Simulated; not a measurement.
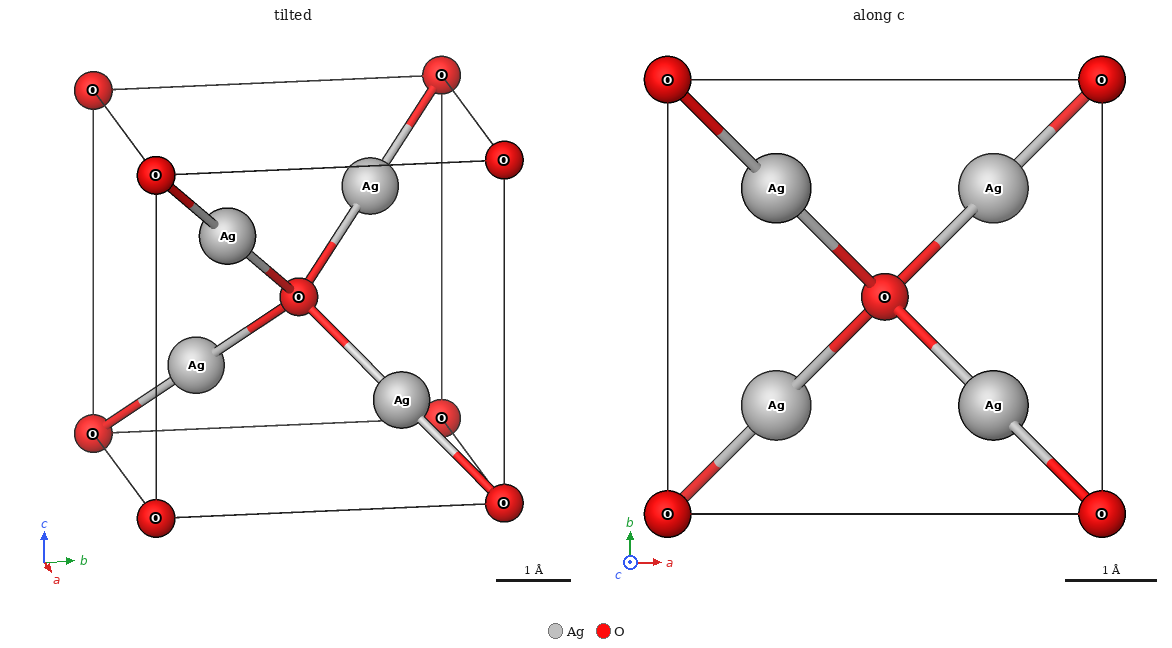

Drawn in the ball-and-stick manner and seen slightly off an axis and along the c axis. The parallelepiped is the conventional unit cell. Cell: a = 4.81 Å, b = 4.81 Å, c = 4.81 Å, α = 90.00°, β = 90.00°, γ = 90.00°.

The structure comes from a structure as deposited in the Crystallography Open Database. Earlier steps of the study may have refined or changed the cell and positions. It went into a calculation with the program.

**Notes on the structure:**

Formula: Ag2O. It is primitive cubic, space group Pn-3m (No. 224). The prototype is cuprite (Cu₂O) type. Atoms per cell: 6 (4 Ag, 2 O). Ag sits among two O in a linear arrangement at about 2.1 Å. The O atoms are each bonded to four Ag in a tetrahedral arrangement at about 2.1 Å. The bonds build a three-dimensional framework.

Level of theory and settings: DFT r2SCAN, scalar-relativistic, plane waves, PAW, plane-wave cutoff 500 eV, an 8×8×8 mesh of k-points, Gaussian smearing of 0.1 eV, no spin polarisation.

**Is it conducting or gapped at this level?**

A semiconductor at this level, with a gap of 0.19 eV, direct.

**State the Bader charges by element.**

Ag +0.51 e; O -1.02 e.

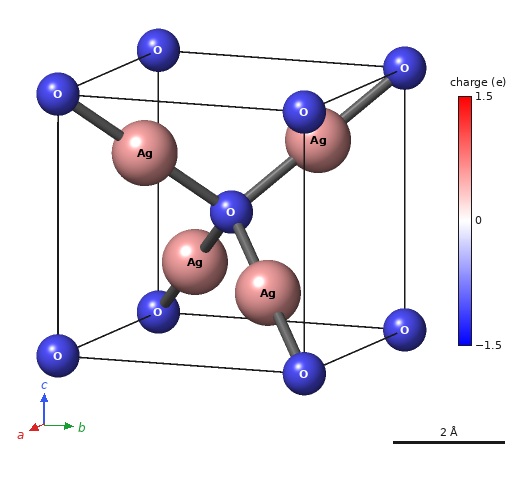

The atoms coloured by those charges. The run's cell of 6 atoms is drawn.

**Has the structure come to rest?**

No. All forces vanish to within 0.01 eV/Å. The pressure is -2.6 GPa, so the cell would contract.

The r2SCAN single point behind this (6 atoms in its input) needed 54 s (wall time) on 2 threads of Arm Neoverse V2, with a peak memory of 0.79 GiB. Launch command: `dft run input.yaml --threads 2 --pin off --max-ram 5120MiB --backend cpu --events-out ev --progress --plain --runs-dir out`. The host was shared with other jobs. The program was a development build.
